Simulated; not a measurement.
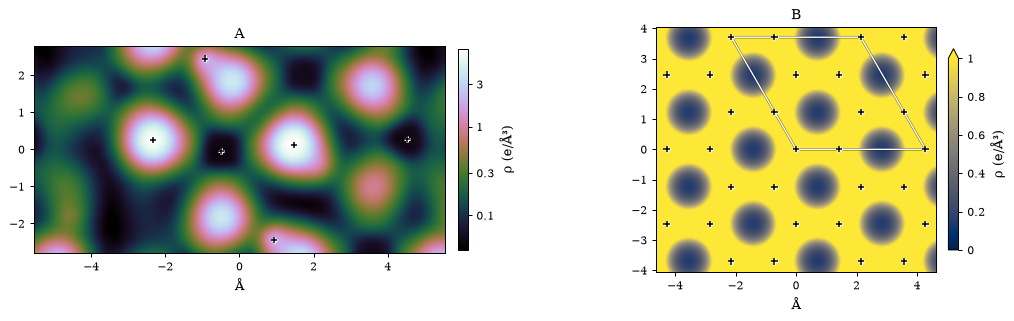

The valence pseudo-density of 2 systems, each on a plane through atoms (crosses mark nuclei in the plane).

All numbers below come from an electronic-structure code, DFT, r2SCAN, plane-wave PAW, default files, scalar-relativistic.

System 1: AlHO$_{2}$, the (111) plane of the conventional cell. Space group Pnma; not relaxed (largest force 0.4 eV/Å); computed pressure about −2 GPa in this cell.

```xyz
16
Lattice="9.4210 0.0000 0.0000 0.0000 2.8450 0.0000 0.0000 0.0000 4.4010" Properties=species:S:1:pos:R:3 pbc="T T T"
Al    8.0738    0.7113    0.2222
Al    1.3472    2.1338    4.1788
Al    6.0577    2.1338    2.4227
Al    3.3633    0.7113    1.9783
H     0.8726    0.7113    1.8162
H     8.5484    2.1338    2.5848
H     3.8379    2.1338    4.0167
H     5.5831    0.7113    0.3843
O     1.8506    0.7113    3.0844
O     7.5704    2.1338    1.3166
O     2.8599    2.1338    0.8839
O     6.5611    0.7113    3.5171
O     0.5215    0.7113    0.8643
O     8.8995    2.1338    3.5367
O     4.1890    2.1338    3.0648
O     5.2320    0.7113    1.3362
```

System 2: LiC$_{12}$, the (001) plane of the conventional cell. Space group P6/mmm; a cell that goes back to a database of computed crystals (as listed there, or changed since), not necessarily the ambient phase; computed without spin polarisation.

> Which map belongs to which system?

Panel A is system 1, AlHO$_{2}$: the plane holds Al, H and O. Al–O (1.87 Å): ρ at the midpoint is about 0.63 e/Å³. Panel B is system 2, LiC$_{12}$: the plane holds C. C–C (1.43 Å): ρ is about 2 e/Å³ halfway.

Time and hardware: of two timed runs behind this (inputs of 13 to 16 atoms), the shorter took 16 s of wall time and the longer 20 s, on one thread of AMD EPYC 7R13 (Zen 3) or Intel Xeon Platinum 8559C (Emerald Rapids). Launch command: `dft run input.yaml --threads 1 --pin off --max-ram 2560MiB --backend cpu --events-out ev --progress --plain --runs-dir out`. The hosts were shared, and the program was a development build.
